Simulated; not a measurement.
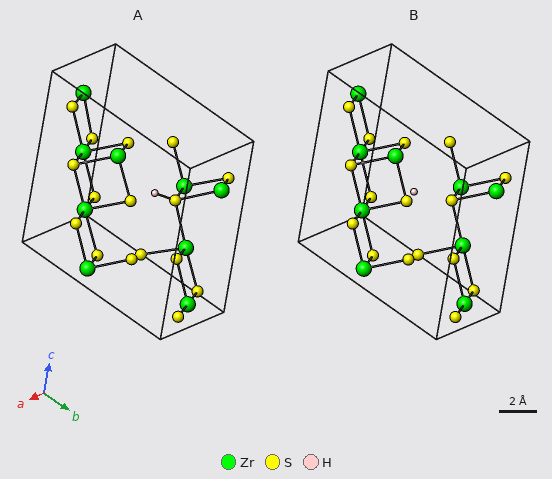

Two geometries of a defect cell of composition Zr8HS16 (cell charge −1), drawn at one scale. One is the start of a relaxation, the other its converged end. Style: ball-and-stick. Shown: the cell of the calculation (origin shifted), slightly off an axis.

Method: DFT PBE, scalar-relativistic, plane waves, PAW. Settings: plane-wave cutoff 420 eV; k-point mesh 2 × 2 × 2; occupations gaussian; smearing width 0.02 eV; mesh shifted by (0.5, 0.5, 0.5); no spin polarisation; atoms relaxed in a fixed cell; force threshold 0.02 eV/Å; at most 60 steps.

> Which of the two is the end point?

Structure A is the relaxed one. Case: H interstitial, charge -1, atoms relaxed. Over 10 accepted moves (11 points after the start) the energy falls by 1.705 eV per cell of the calculation. Largest force component: 0.68 eV/Å at the start, 0.015 eV/Å at the end. The line search rejected the trial step at point 9 of the run, counted from 0. The H atom moves most: 1.11 Å along [−3 3 1]. By element the largest moves are H 1.11 Å, Zr 0.14 Å, S 0.09 Å. The cell doesn't change. Among the contacts that change: H–S 2.482 → 1.361 Å, S–Zr 2.574 → 2.690 Å, S–Zr 2.574 → 2.505 Å, S–Zr 2.574 → 2.625 Å. New near contacts form, among them: H–S (2.48 → 1.36 Å). Bond angles that change, for instance: S–Zr–S 180.0° → 173.5°, S–Zr–S 180.0° → 173.6°, Zr–S–Zr 91.4° → 97.7°. Cost: 69 s on 4 threads of Intel(R) Xeon(R) 6975P-C (Granite Rapids), with other jobs on the host, peak memory 1.8 GiB.

Limits of the set-up: the cell is charged, on a uniform background, and energies carry no finite-size correction.
